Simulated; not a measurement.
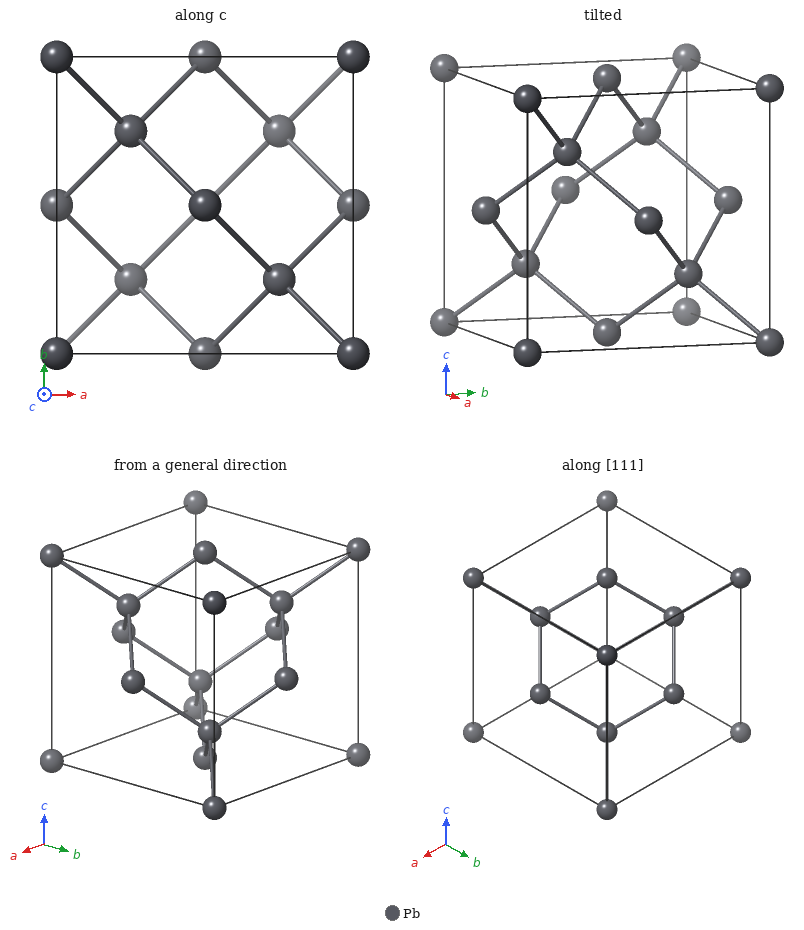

Ball-and-stick model, viewed along the c axis, slightly off an axis, from a general direction and along [111]. The conventional unit cell is outlined; an atom on or near a face, edge or corner is repeated at each equivalent position.

The composition is Pb.

> Which textbook structure type do you recognise?

Diamond.

> What is the coordination of Pb?

Each Pb has four Pb in a tetrahedral arrangement.

> Does the bonding give isolated units, chains, sheets or a framework?

The bonds build a three-dimensional framework.

The initial geometry was a structure listed in the Materials Project. The cell was then strained or its atoms displaced on purpose. A calculation with the program used it as input.

The r2SCAN single point behind this (2 atoms in its input) took 22 s (wall time) on one thread (processor not recorded). The program was a development build.
